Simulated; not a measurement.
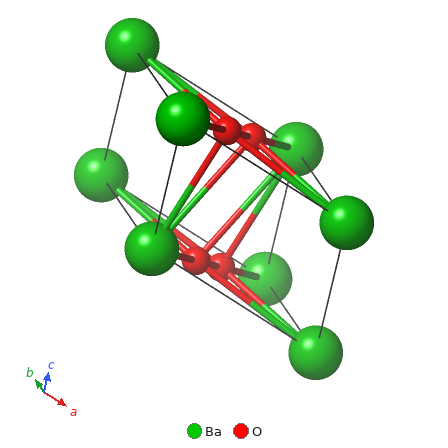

System: BaO₂, space group I4/mmm (No. 139). The picture shows the cell.

The given structure:
```xyz
3
Lattice="-1.9008 1.9008 3.3893 1.9008 -1.9008 3.3893 1.9008 1.9008 -3.3893" Properties=species:S:1:pos:R:3 pbc="T T T"
Ba    0.0000    0.0000    0.0000
O     0.0000    0.0000    4.1302
O     0.0000    0.0000    2.6484
```

Computed with an electronic-structure code: Born effective charges by linear response at the zone centre, in units of the proton charge, Cartesian axes of the given cell; plane-wave DFT, no spin polarisation. Level: LDA.

| setting | value |
| --- | --- |
| k mesh | 7×7×7 |
| occupations | fixed |
| potentials | built-in PAW |
| wave cutoff | 420 eV |
| density cutoff | 1680 eV |
| program settings | xc grid level 2, xc grid task dfpt_response |

Predict the mean Born effective charge of each atom. The cases: Ba; O 1; O 2.

The largest in size is that of Ba, 2.89 e, and the charges add up to 0.00 e. The diagonal components of each atom differ by at most 0.05 e.

```json
{"atom": "Ba", "mean Born effective charge (e)": "2.889", "Born charge xx (e)": "2.905", "Born charge zz (e)": "2.857"}
{"atom": "O 1", "mean Born effective charge (e)": "-1.444", "Born charge xx (e)": "-1.452", "Born charge zz (e)": "-1.428"}
{"atom": "O 2", "mean Born effective charge (e)": "-1.444", "Born charge xx (e)": "-1.452", "Born charge zz (e)": "-1.428"}
```

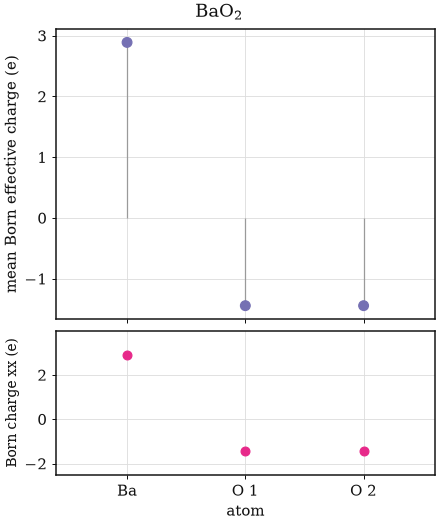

Limits of the calculation: spin-orbit coupling left out, heavy elements.

Run time: a run of the LDA phonon calculation behind this needed 40 s of wall time on one thread of Intel Xeon at 2.3 GHz, with a peak memory of 0.61 GiB. Command: `dft run input.yaml --threads 1 --pin off --max-ram 3584MiB --backend cpu --events-out ev --progress --plain --runs-dir out`. The host was shared, so the time is rough. The program was a development build.
